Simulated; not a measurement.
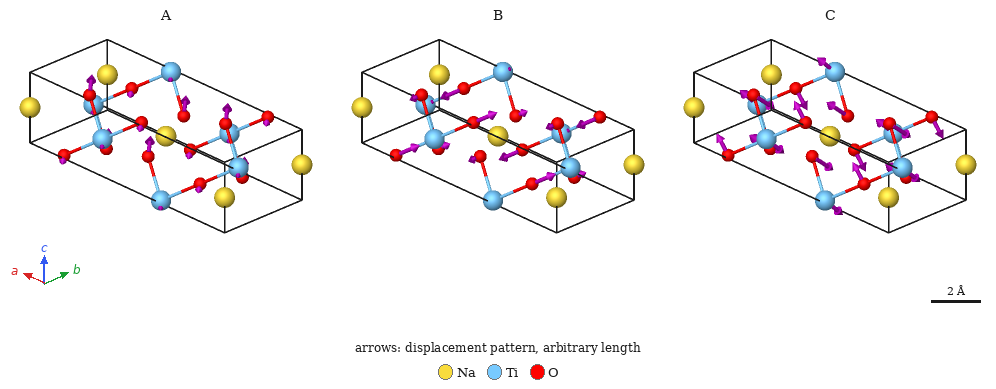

Modes of solid NaTi2O4, space group C2/m (No. 12), at the zone centre. Displacements are drawn as purple arrows; their common scale and sign are arbitrary. A ball-and-stick model of the conventional cell (2 times the calculation's cell), seen from a free direction. Lengths and directions refer to the drawn axes. Only the shorter bonds are drawn.

Level of theory: DFT PBE, scalar-relativistic, plane waves, PAW.

The frequencies depend somewhat on the k-mesh and the smearing.

Q: Give the symmetry species and the selection rules of each.

A: A is B_u, infrared-active by symmetry (511 cm⁻¹). B is B_g, Raman-active by symmetry (517 cm⁻¹). C is A_g, Raman-active by symmetry (264 cm⁻¹). The crystal has a centre of inversion, so no mode is both. In a metal the free carriers screen the infrared response.

Limits of the set-up: an odd number of electrons was run without spin polarisation, which fails if the electron would localise.

Time and hardware: the PBE phonon run behind this took 8 min (wall time) on 4 threads of Intel Xeon at 2.7 GHz, with a peak memory of 3.5 GiB. The host was shared, and the program was a development build.
